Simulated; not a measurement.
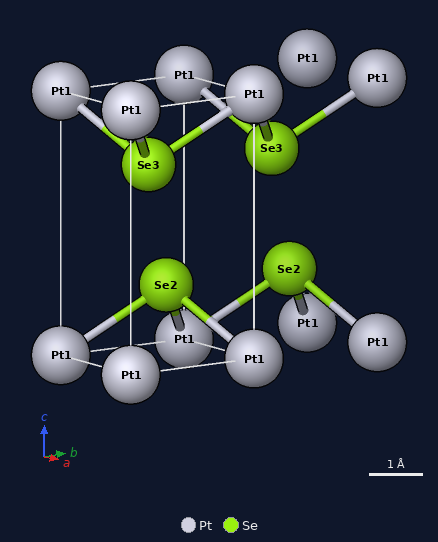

The structure (ball-and-stick view of the cell of the calculation, repeated 1 × 2 × 1, seen slightly off an axis; atoms are numbered from 1 in the order of the input). Near neighbours in the crystal (not all of them lie inside the picture): Pt has 6 Se at 2.49 Å; Se has 3 Pt at 2.49 Å.

**What a change does: single-point calculation on PtSe$_{2}$**

System: PtSe$_{2}$ (3 atoms in the cell).
Method of run 1: DFT PBEsol+D3(BJ), scalar-relativistic, plane waves, PAW, no spin polarisation.

The structure derives from an entry of the Crystallography Open Database. Text and figures count atoms from 1; the logs count them from 0 in places.

## The input, run 1
```yaml
crystal:
  lattice:
    - [3.724, 0.0, 0.0]
    - [-1.862, 3.2250786037, 0.0]
    - [0.0, 0.0, 5.062]
  atoms:
    - { symbol: Pt, position: [0.0, 0.0, 0.0] }
    - { symbol: Se, position: [0.3333333333, 0.6666666667, 0.25] }
    - { symbol: Se, position: [0.6666666667, 0.3333333333, 0.75] }
basis:
  ecutwfc: 420
kpoints:
  mp_grid: { grid: [6, 6, 4] }
hamiltonian:
  xc: pbesol
  dispersion: d3bj
scf:
  occupations: { method: gaussian, width: 0.1 }
output:
  forces: true
  stress: true
  eigenvalues: true
```

Launched with:
```bash
dft run input.yaml --threads 1 --pin off --max-ram 2560MiB --backend cpu --events-out ev --progress --plain --runs-dir out
```

Hardware: 1 thread of Intel Xeon (Granite Rapids), 192 GiB of memory available, shared host.

## Output, shortened to warnings, some set-up lines, iterations and results (run 1)
```
Basis set: ecut = 420 eV, 1205 PW (Γ), exchange–correlation on 50×50×72 points (8 copies of the dense FFT grid, shifted against one another)
Symmetry: 12 space group operations
k-points: 24 of 144
Initial density: superposition of atomic densities (neutral atoms: chi_scale 0, normalization atom), corrected by the library's trained network
[...]
SCF iter   1: F=—  HF=-23234.731705 eV  |F-HF|=—  |Δ(HF+E_count)|=         —  Δρ=3.14e-3  dr2=5.35e-3  ethr=1.77e-3  ⟨swp⟩=5.4  Hψ=2765  notcnv=0
SCF iter   2: F=—  HF=-23234.733150 eV  |F-HF|=—  |Δ(HF+E_count)|=   1.45e-3  Δρ=1.72e-3  dr2=2.29e-3  ethr=1.07e-5  ⟨swp⟩=2.0  Hψ=1567  notcnv=0  defer=16
SCF iter   3: F=—  HF=-23234.731859 eV  |F-HF|=—  |Δ(HF+E_count)|=   1.29e-3  Δρ=3.12e-4  dr2=7.23e-5  ethr=4.58e-6  ⟨swp⟩=2.0  Hψ=1279  notcnv=0  defer=16
SCF iter   4: F=—  HF=-23234.731846 eV  |F-HF|=—  |Δ(HF+E_count)|=   1.31e-5  Δρ=7.77e-5  dr2=3.25e-6  ethr=1.45e-7  ⟨swp⟩=3.0  Hψ=1226  notcnv=0  defer=16
SCF iter   5: F=—  HF=-23234.731847 eV  |F-HF|=—  |Δ(HF+E_count)|=   1.23e-6  Δρ=1.85e-5  dr2=2.36e-7  ethr=6.50e-9  ⟨swp⟩=2.8  Hψ=1219  notcnv=0  defer=16
SCF iter   6: F=-23234.731847 eV  HF=-23234.731847 eV  |F-HF|=6.17e-9  |Δ(HF+E_count)|=   5.55e-8  Δρ=5.26e-6  dr2=1.88e-8  ethr=2.00e-10  ⟨swp⟩=6.9  Hψ=3230  notcnv=0
SCF 1 converged in 6 iterations: F = -23234.731847 eV  dr2 = 1.88e-8
SCF converged after 6 iterations
Free energy (F): -23234.731847 eV
Harris-Foulkes:  -23234.731847 eV  (|F-HF|=6.17e-9)
Internal energy: -23234.725959 eV  (E = F + TS)
E sigma→0 (E₀):  -23234.728903 eV
Entropy (-TS):   -0.005888 eV (-1.963 meV/atom)
Fermi energy:    13.161845 eV
--- Per-component energies (eV) ---
  E_band       = -966.438310
  E_kinetic    = 875.697580
  E_local      = -6799.619331  (includes V_loc(G=0)·N_el)
  E_nonlocal   = -980.866939
  E_hartree    = 3148.258882
  E_xc         = -467.695545
  E_vxc        = -499.558983  (∫ρ·V_xc dr)
  E_paw        = -13053.588937  (= ΣΔE_a)
  E_vpaw       = 141.391405  (= ΣTr[D̂ρ^β])
  E_aug_tail   = -0.001001  (compensation charges beyond the density's cutoff)
  E_ewald      = -5957.935364
  E_disp       = -1.279186  (pairwise vdW)
  E_core_change = 2.303882  (= ΣΔE_core)
  E_smearing   = -0.005888  (= −TS)
  E_closure    = -0.000000  (closes the sum)
  Σ components = -23234.731847   (vs F -23234.731847, Δ=0.00e0)
--- Forces (eV/Å), atoms counted from 1 ---
  atom   1  Pt    -0.00000000    -0.00000000     0.00000000
  atom   2  Se     0.00000000     0.00000000     0.33391763
  atom   3  Se     0.00000000    -0.00000000    -0.33391763
  max |Σ_I F_I| component: 1.04e-17 eV/Å
--- Stress (GPa, compression-positive) ---
       -0.831934      -0.000000       0.000000
       -0.000000      -0.831934       0.000000
       -0.000000       0.000000      -2.364134
  P = ⅓ Tr σ = -1.3427 GPa (-13.427 kbar)
```

For run 2 the input was changed thus:
```diff
-  mp_grid: { grid: [6, 6, 4] }
+  mp_grid: { grid: [12, 12, 8] }
+  populations: true
```

Predict how the results change.

The free energy of run 2 is 0.39 meV per atom higher, which measures how much it depends on this numerical setting. The largest force goes from 0.334 to 0.313 eV/Å. The number of SCF iterations is the same. The irreducible k-points go from 24 to 131.

## Output, shortened to warnings, some set-up lines, iterations and results (run 2)
```
Basis set: ecut = 420 eV, 1205 PW (Γ), exchange–correlation on 50×50×72 points (8 copies of the dense FFT grid, shifted against one another)
Symmetry: 12 space group operations
k-points: 131 of 1152
Initial density: superposition of atomic densities (neutral atoms: chi_scale 0, normalization atom), corrected by the library's trained network
[...]
SCF iter   1: F=—  HF=-23234.730763 eV  |F-HF|=—  |Δ(HF+E_count)|=         —  Δρ=3.40e-3  dr2=6.49e-3  ethr=1.77e-3  ⟨swp⟩=5.4  Hψ=15045  notcnv=0
SCF iter   2: F=—  HF=-23234.732449 eV  |F-HF|=—  |Δ(HF+E_count)|=   1.69e-3  Δρ=2.34e-3  dr2=4.02e-3  ethr=1.30e-5  ⟨swp⟩=2.0  Hψ=8601  notcnv=0  defer=71
SCF iter   3: F=—  HF=-23234.730696 eV  |F-HF|=—  |Δ(HF+E_count)|=   1.75e-3  Δρ=3.22e-4  dr2=7.59e-5  ethr=8.04e-6  ⟨swp⟩=2.0  Hψ=6979  notcnv=0  defer=71
SCF iter   4: F=—  HF=-23234.730687 eV  |F-HF|=—  |Δ(HF+E_count)|=   8.97e-6  Δρ=9.69e-5  dr2=9.73e-6  ethr=1.52e-7  ⟨swp⟩=2.1  Hψ=5375  notcnv=0  defer=71
SCF iter   5: F=-23234.730687 eV  HF=-23234.730687 eV  |F-HF|=9.17e-8  |Δ(HF+E_count)|=   4.85e-7  Δρ=1.53e-5  dr2=8.39e-8  ethr=1.95e-8  ⟨swp⟩=2.0  Hψ=5007  notcnv=0  …
SCF iter   6: F=-23234.730687 eV  HF=-23234.730687 eV  |F-HF|=3.02e-9  |Δ(HF+E_count)|=   1.06e-7  Δρ=3.97e-6  dr2=8.87e-9  ethr=1.68e-10  ⟨swp⟩=5.0  Hψ=16280  notcnv=0
SCF 1 converged in 6 iterations: F = -23234.730687 eV  dr2 = 8.87e-9
SCF converged after 6 iterations
Free energy (F): -23234.730687 eV
Harris-Foulkes:  -23234.730687 eV  (|F-HF|=3.02e-9)
Internal energy: -23234.726974 eV  (E = F + TS)
E sigma→0 (E₀):  -23234.728830 eV
Entropy (-TS):   -0.003713 eV (-1.238 meV/atom)
Fermi energy:    13.179538 eV
--- Per-component energies (eV) ---
  E_band       = -966.412793
  E_kinetic    = 875.702625
  E_local      = -6799.610459  (includes V_loc(G=0)·N_el)
  E_nonlocal   = -980.912849
  E_hartree    = 3148.273246
  E_xc         = -467.704646
  E_vxc        = -499.570935  (∫ρ·V_xc dr)
  E_paw        = -13053.563222  (= ΣΔE_a)
  E_vpaw       = 141.431123  (= ΣTr[D̂ρ^β])
  E_aug_tail   = -0.001001  (compensation charges beyond the density's cutoff)
  E_ewald      = -5957.935364
  E_disp       = -1.279186  (pairwise vdW)
  E_core_change = 2.303882  (= ΣΔE_core)
  E_smearing   = -0.003713  (= −TS)
  E_closure    = -0.000000  (closes the sum)
  Σ components = -23234.730687   (vs F -23234.730687, Δ=0.00e0)
--- Forces (eV/Å), atoms counted from 1 ---
  atom   1  Pt    -0.00000000    -0.00000000     0.00000000
  atom   2  Se    -0.00000000     0.00000000     0.31260478
  atom   3  Se     0.00000000    -0.00000000    -0.31260478
  max |Σ_I F_I| component: 5.55e-17 eV/Å
--- Stress (GPa, compression-positive) ---
       -0.822769       0.000000      -0.000000
       -0.000000      -0.822769       0.000000
       -0.000000       0.000000      -2.419159
  P = ⅓ Tr σ = -1.3549 GPa (-13.549 kbar)
--- Löwdin populations: 3 sites ---
  site symbol       q [e]
     0     Pt     17.4893
     1     Se     16.1489
     2     Se     16.1489
  spilling = 0.004259 (of n_electrons = 50.000000)
```

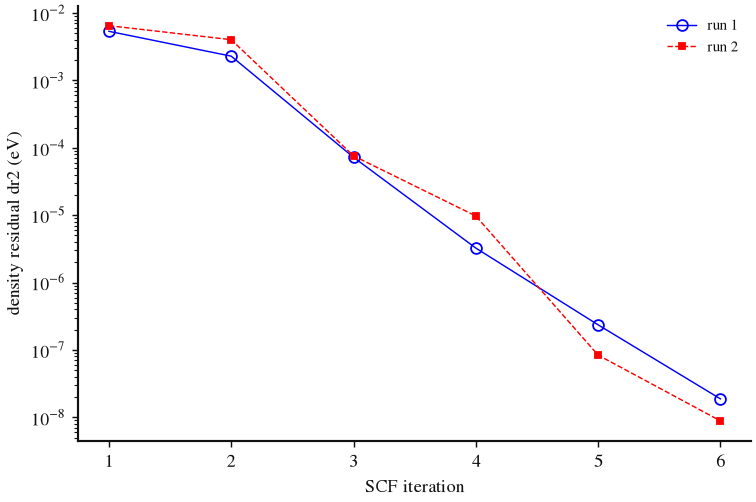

Convergence of the two runs: density residual dr2 against the SCF iteration. Run 1 takes 6 iterations in all, and run 2 takes 6.

## The two runs side by side

```tsv
quantity	run 1	run 2
outcome	converged	converged
free energy per atom (eV)	−7744.9106	−7744.9102
energy per atom, smearing taken to zero (eV)	−7744.9096	−7744.9096
gap on the mesh (eV)	0.00	0.00
pressure (GPa)	−1.34	−1.35
largest force (eV/Å)	0.334	0.313
SCF iterations	6	6
irreducible k-points	24	131
plane waves at Γ	1205	1205
wall time (shared host)	1.3 s	6.6 s
```

For both runs: Spin–orbit coupling is left out, which matters for Pt.
